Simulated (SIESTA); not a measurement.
**Fe: 6 runs along one coordinate**

System: Fe (2 atoms in the cell).
Method: Kohn-Sham DFT of a periodic cell, LDA, PseudoDojo 0.4 standard, converted to PSML, spin-polarised (SIESTA 5.4.2).

The 6 runs differ only in the geometry, by an even scaling of the cell at fixed fractional positions. The structure derives from a Materials Project entry.

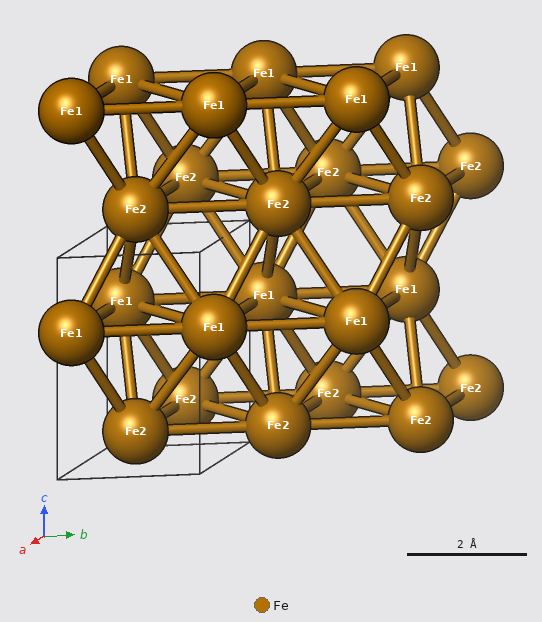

Figure 1. The structure of run 4 (ball-and-stick view of the cell of the calculation, repeated 2 × 3 × 2, seen slightly off an axis; atoms are numbered from 1 in the order of the input). An atom can appear more than once, as a periodic image.

## Input of run 4
```
SystemName                      Fe
SystemLabel                     Fe
NumberOfSpecies                 1
NumberOfAtoms                   2
%block ChemicalSpeciesLabel
  1  26 Fe
%endblock ChemicalSpeciesLabel

LatticeConstant                 1.0 Ang
%block LatticeVectors
     2.4341575853     0.0000000000     0.0000000000
    -1.2170787927     2.1080423057     0.0000000000
     0.0000000000     0.0000000000     3.8419344700
%endblock LatticeVectors
AtomicCoordinatesFormat         Fractional
%block AtomicCoordinatesAndAtomicSpecies
     0.6666666667     0.3333333333     0.7500000000  1  Fe
     0.3333333333     0.6666666667     0.2500000000  1  Fe
%endblock AtomicCoordinatesAndAtomicSpecies

%block kgrid.MonkhorstPack
    9   0   0  0.0
    0   9   0  0.0
    0   0   5  0.0
%endblock kgrid.MonkhorstPack
XC.Functional                   LDA
XC.Authors                      PW92
PAO.BasisSize                   DZP
PAO.EnergyShift                 0.003 Ry
Mesh.Cutoff                     800 Ry
Spin                            polarized
%block DM.InitSpin
    1   3.000
    2   3.000
%endblock DM.InitSpin
OccupationFunction              FD
ElectronicTemperature           0.05 eV
MaxSCFIterations                200
SCF.MustConverge                false
SCF.Mixer.Method                Pulay
SCF.Mixer.Weight                0.1
SCF.Mixer.History               10
SCF.DM.Tolerance                5.0e-05
SCF.H.Tolerance                 1.0e-03 eV
WriteForces                     true
Charge.Mulliken                 end
%block PAO.Basis
  Fe 5
  n=3 0 2
    2.635 0.000
  n=4 0 2
    7.489 0.000
  n=3 1 2
    2.949 0.000
  n=4 1 1
    7.489
  n=3 2 2
    4.849 0.000
%endblock PAO.Basis
```

Command:
```bash
siesta Fe.fdf > Fe.out 2>&1
```

Lattice vectors (Å) and fractional positions of run 4:
```
   2.434158    0.000000    0.000000
  -1.217079    2.108042    0.000000
   0.000000    0.000000    3.841934
Fe  0.666667  0.333333  0.750000
Fe  0.333333  0.666667  0.250000
```

Run 2 differs from it as follows:
```diff
-     2.4341575853     0.0000000000     0.0000000000
-    -1.2170787927     2.1080423057     0.0000000000
-     0.0000000000     0.0000000000     3.8419344700
+     2.4012595311     0.0000000000     0.0000000000
+    -1.2006297656     2.0795517550     0.0000000000
+     0.0000000000     0.0000000000     3.7900100715
```

## Results, with one run withheld

```csv
run,volume per atom (Å³),"free energy per atom, from the lowest run given (meV)",pressure (GPa)
1,9.266,11.15,12.35
2,9.463,?,?
3,9.660,0.00,−2.90
4,9.857,7.81,−9.60
5,10.054,23.43,−15.40
6,10.251,45.85,−21.02
```

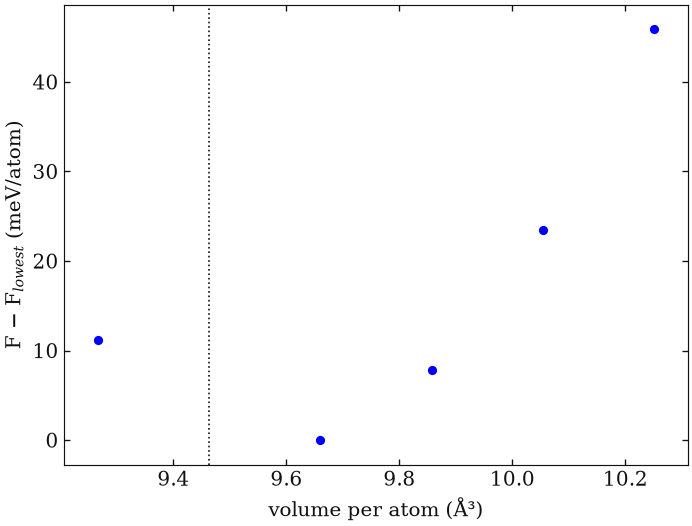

Figure 2. Free energy per atom of the runs given; the dotted line marks run 2.

What should run 2 give?

A cubic polynomial in V^(−2/3) (the Birch–Murnaghan form), fitted to the 5 runs given, misses them by at most 0.03 meV per atom. With x = V^(−2/3) − 0.21825 Å⁻², it reads F = 5.1206 − 3388 x + 4.8278e+05 x² + 5.0553e+05 x³ (meV per atom). At run 2 it gives 0.75 meV per atom, and the run itself gives 0.93. The slope of the fit gives a pressure −dF/dV of 4.39 GPa there, and the run prints 4.70 GPa. The two needn't agree exactly: the fit is approximate, and the printed stress carries an error of its own. The fit has its minimum at 9.577 Å³ per atom, where V d²F/dV² gives 357 GPa. Cell shape and fractional positions are held, so this is the stiffness under even scaling; the relaxed bulk modulus wasn't computed.

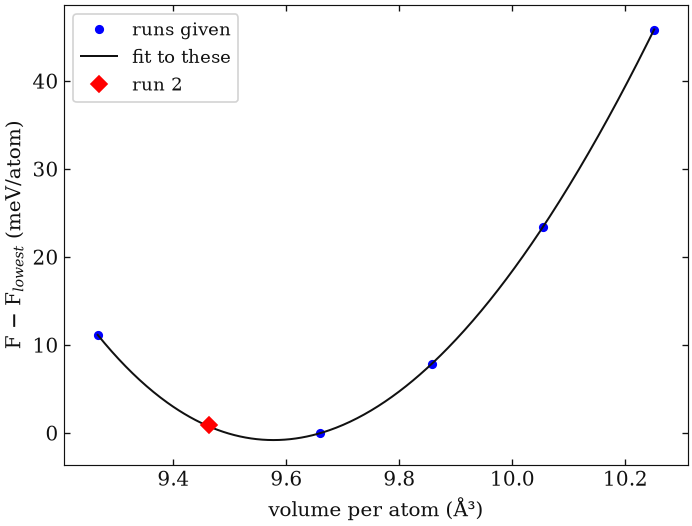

Figure 3. The fit and the withheld run.

## Some lines of the output (run 2)
```
[...]
outcell: Cell volume (Ang**3)        :     18.9256
stepf: Fermi-Dirac step function
siesta: Etot    =     -6812.658966
siesta: FreeEng =     -6812.695226
        iscf     Eharris(eV)        E_KS(eV)     FreeEng(eV)     dDmax    Ef(eV) dHmax(eV)
siesta: E_KS(eV) =            -6815.7251
siesta: E_KS - E_eggbox =     -6815.7251
siesta: Etot    =     -6815.725050
siesta: FreeEng =     -6815.740021
siesta:         Fermi =      -6.859049
siesta: Cell volume =         18.925580 Ang**3
    Orbital volume contribution        =           1.799418 eV
```

Notes: Points of doubt noted for this run: mulliken charges mean little with such far-reaching orbitals. With a small basis of atomic orbitals these values can differ much from converged plane-wave results.

Run times: 6 timed runs behind this (LDA single point; inputs of 2 atoms) needed 2.5 to 5 min of wall time each (median 3.5 min), on one thread of Arm Neoverse V2. Launch command of the longest: `siesta < Fe.fdf > Fe.out 2>&1`. The hosts were shared with other jobs.
